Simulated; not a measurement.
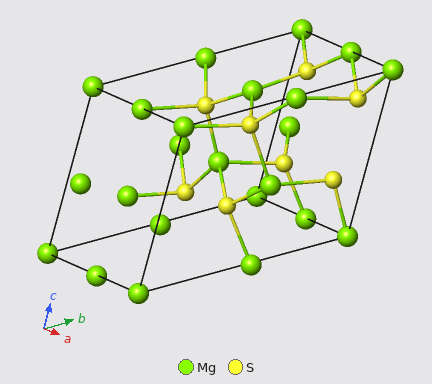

The image is a ball-and-stick drawing of a crystal, viewed slightly off an axis. The edges of the unit cell are marked.

MgS, a = 8.07 Å, b = 8.07 Å, c = 8.07 Å, α = 60.00°, β = 60.00°, γ = 60.00°.

The numbers come from an electronic-structure code, DFT PBE, scalar-relativistic, plane waves, PAW, using a plane-wave cutoff of 420 eV, Brillouin-zone sampling on a 4×4×4 mesh, Fermi-Dirac smearing of 0.069 eV, no spin polarisation.

> Metal or not?

A semiconductor at this level, with a gap of 2.94 eV on the k-mesh (the true edges may lie between mesh points, so the gap can be somewhat smaller).

> Under what pressure is the structure?

The computed pressure is 0.5 GPa (compressed: it would expand).

It goes back to a structure listed in the Materials Project. Later steps of the study changed the cell or its atoms. The program was used for an electronic-structure calculation on it.

At this level of theory the cell isn't at rest (force components up to 1.3 eV/Å), so its distances can differ from those at equilibrium, the more so the softer the solid.

Time and hardware: the PBE single point behind this (16 atoms in its input) took 15 s (wall time) on 4 threads of Intel Xeon 6975P-C (Granite Rapids), with a peak memory of 1.4 GiB. The host was shared, so the time is rough. The program was a development build.
